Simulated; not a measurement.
## Electronic structure of RuN (interface cell) in real space

Input file:

```
crystal:
  lattice:
    - [3.2153553894, 0.0, 0.0]
    - [-1.6076776947, 2.7845794494, 0.0]
    - [0.0, 0.0, 16.6551405795]
  atoms:
    - { symbol: Ru, position: [0.0, 0.0, 0.0326864663] }
    - { symbol: "N", position: [0.0, 0.0, 0.1491696358] }
    - { symbol: Ru, position: [0.3333333333, 0.6666666667, 0.1827277635] }
    - { symbol: "N", position: [0.3333333333, 0.6666666667, 0.3032700546] }
    - { symbol: Ru, position: [0.6666666667, 0.3333333333, 0.3430788823] }
    - { symbol: "N", position: [0.6666666667, 0.3333333333, 0.448191899] }
    - { symbol: "N", position: [0.0, 0.0, 0.5101414343] }
    - { symbol: Ru, position: [0.0, 0.0, 0.6152544511] }
    - { symbol: "N", position: [0.3333333333, 0.6666666667, 0.6550632787] }
    - { symbol: Ru, position: [0.3333333333, 0.6666666667, 0.7756055698] }
    - { symbol: "N", position: [0.6666666667, 0.3333333333, 0.8091636975] }
    - { symbol: Ru, position: [0.6666666667, 0.3333333333, 0.925646867] }
basis:
  ecutwfc: 420
kpoints:
  mp_grid: { grid: [21, 21, 4] }
hamiltonian:
  xc: pbe
scf:
  occupations: { method: gaussian, width: 0.1 }
output:
  forces: true
  stress: true
  eigenvalues: true
  write_density: true
  write_potential: true
  elf: true
  volumetric_format: npy
```

Command:

```sh
dft run input.yaml --threads 2 --pin off --max-ram 5120MiB --backend cpu --events-out ev --progress --plain --runs-dir out
```

Computed without spin polarisation.

Theory: DFT PBE, scalar-relativistic, plane waves, PAW.

The density is the valence pseudo-density of a PAW calculation; it isn't the true density close to the nuclei.

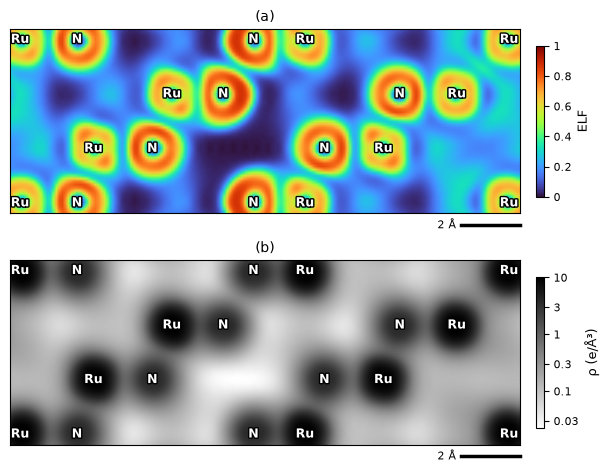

Figure 1. (a) ELF; (b) valence electron density on the (110) plane of the calculation cell.

What does the map show?

Answer. The plane passes through Ru and N nuclei.
Ru–N (1.75 Å): ρ at the midpoint is about 1.8 e/Å³; the ELF peaks at about 0.80 in the valence shell of N, 0.5 Å from its nucleus, and is about 0.40 at the midpoint.
Ru–Ru (2.57 Å): ρ is about 0.49 e/Å³ halfway; the ELF is about 0.35 at the midpoint.
Ru–N (1.94 Å): ρ at the midpoint is about 1.1 e/Å³; the ELF peaks at about 0.80 in the valence shell of N, 0.6 Å from its nucleus, and is about 0.30 at the midpoint.
Ru–N (2.01 Å): ρ at the midpoint is about 0.88 e/Å³; the ELF peaks at about 0.85 in the valence shell of N, 0.6 Å from its nucleus, and is about 0.25 at the midpoint.
Between the atoms the lowest density in this plane is 0.02 e/Å³.
The features right at Ru lie inside the PAW spheres, where the map follows smoothed inner orbitals and isn't to be read closely.

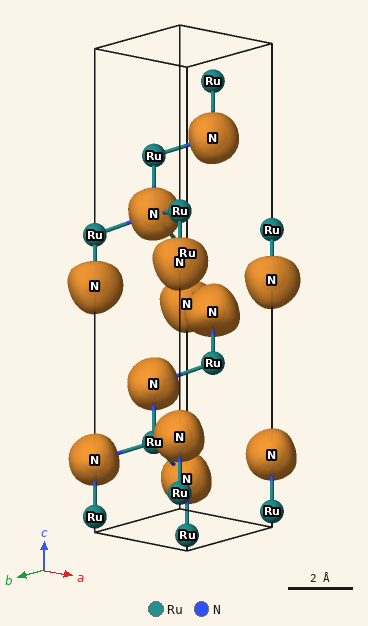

Figure 2. Isosurface of the ELF at 0.65 (orange), seen at an oblique angle. Only the valence region is drawn (cores and ρ < 0.01 e/Å³ removed). Sticks mark near contacts.

What do the ELF domains correspond to?

Answer. The ELF exceeds this value in six regions wrapped around N (the valence shell of each), counted in one cell of 12 atoms. Any copies at cell faces, edges or corners count once.

Metal or insulator at this level of theory?

Answer. It has no gap at the Fermi level at this level of theory.

Timing: the PBE single point behind this (12 atoms in its input) needed 82 s of wall time on 2 threads of Arm Neoverse V1, with a peak memory of 1.4 GiB. The host was shared with other jobs. The program was a development build.
